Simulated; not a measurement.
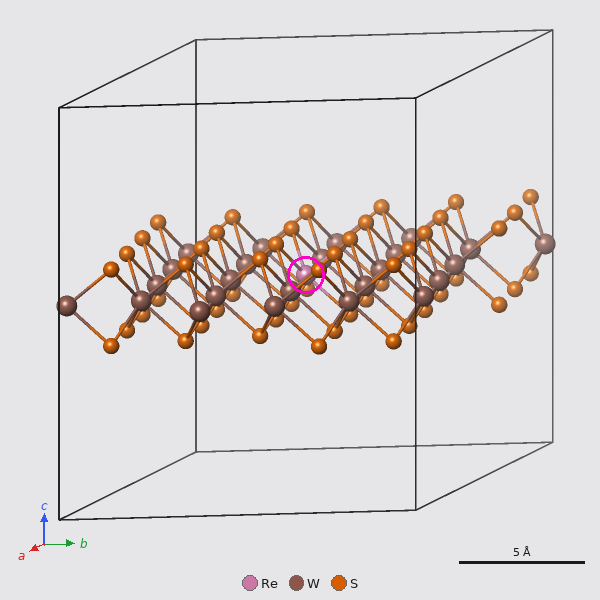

The figure gives a ball-and-stick picture of the atoms, viewed slightly off an axis. The edges of the supercell are marked. The host is WS₂, in a cell of 63 sites, and the cell carries a charge of -1. A ring marks the defect's site.

### Spot the defect.

Rhenium on a tungsten site (a substitutional impurity). It is bonded to six S in a trigonal prismatic arrangement at about 2.4 Å. Some metal-metal contacts may not be counted.

Computed with DFT PBE+D3(BJ), scalar-relativistic, plane waves, PAW. Settings: plane-wave cutoff 420 eV, a 1×1×1 mesh of k-points, Gaussian smearing of 0.01 eV, collinear spins.

### Is a magnetic moment found?

No net moment in this solution.

The atoms were relaxed in the host's cell with DFT PBE+D3(BJ), scalar-relativistic, plane waves, PAW.

The PBE+D3(BJ) relaxation behind this (63 atoms in its input) took 76 s of wall time on 4 threads of Intel Xeon 6975P-C (Granite Rapids), with a peak memory of 5.7 GiB. The machine was shared with other jobs. The program was a development build.
